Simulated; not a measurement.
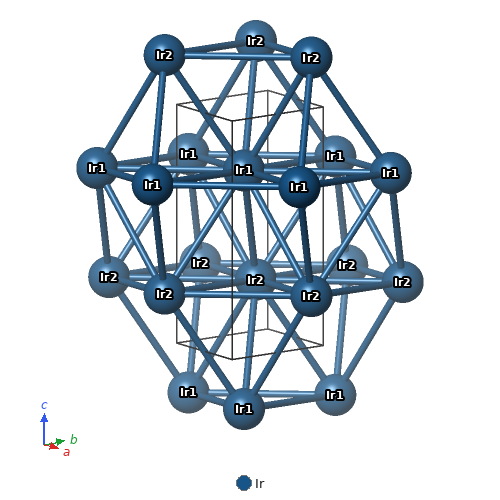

The system is Ir (P6_3/mmc, No. 194; 2 atoms in the cell); the picture shows the reference structure. 
- The energy is mapped over volume and a fixed ferromagnetic moment.
- Coordinates scanned: (1) volume per atom; (2) total spin moment of the cell, held fixed.
- Nothing is relaxed (shape and fractional coordinates fixed).
- The grid has 7 × 9 points.
- Points are written as (first, second).
- All energies are given in meV/atom relative to the lowest grid point.
- The moment is held fixed and parallel; antiferromagnetic orders weren't tried.
- Theory: DFT PBEsol, scalar-relativistic, plane waves, PAW. Settings: cutoff 420 eV, k-mesh 21×21×12 in the order of the run's cell vectors, gaussian smearing 0.15 eV.

Its coordinates:

```yaml
crystal:
  lattice:
    - [2.71883, 0.00000, 0.00000]
    - [-1.35942, 2.35458, 0.00000]
    - [0.00000, 0.00000, 4.40807]
  atoms:
    - { symbol: Ir, position: [0.66667, 0.33333, 0.75000] }
    - { symbol: Ir, position: [0.33333, 0.66667, 0.25000] }
```

Range: volume per atom from 11.57 to 16.65 Å³; total spin moment of the cell, held fixed from 0.0 to 1.6 μB.

Predict the map.

Answer. The lowest grid point is at (14.11 Å³, 0.0 μB). It lies on the edge of the map, which is a mirror line here (the non-magnetic state). The highest grid point, (11.57 Å³, 1.6 μB), lies 1098 meV/atom above the lowest.

| second ↓, first → | 11.57 | 12.42 | 13.26 | 14.11 | 14.96 | 15.80 | 16.65 |
| --- | --- | --- | --- | --- | --- | --- | --- |
| 1.6 | 1098 | 557 | 274 | 173 | 199 | 314 | 490 |
| 1.4 | 1029 | 498 | 225 | 131 | 164 | 285 | 466 |
| 1.2 | 972 | 450 | 183 | 96 | 134 | 260 | 445 |
| 1.0 | 924 | 409 | 149 | 67 | 110 | 239 | 428 |
| 0.8 | 884 | 375 | 120 | 43 | 90 | 222 | 414 |
| 0.6 | 853 | 349 | 98 | 24 | 74 | 209 | 403 |
| 0.4 | 831 | 331 | 82 | 11 | 63 | 200 | 395 |
| 0.2 | 817 | 319 | 73 | 3 | 56 | 194 | 391 |
| 0.0 | 812 | 315 | 69 | 0 | 54 | 192 | 389 |

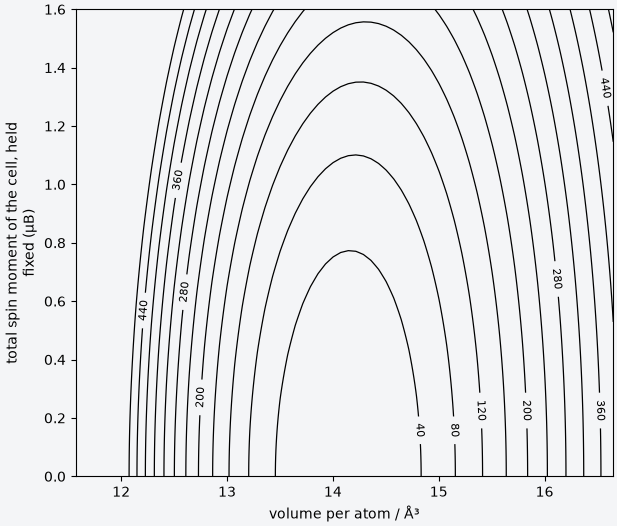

In the figure: contour lines labelled in meV/atom (none above 480). Between grid points the surface is interpolated.

Time for the 63 points that were run: 23 min on 2 threads of Arm Neoverse N1 (shared host).

PAW datasets: the set soft_1.
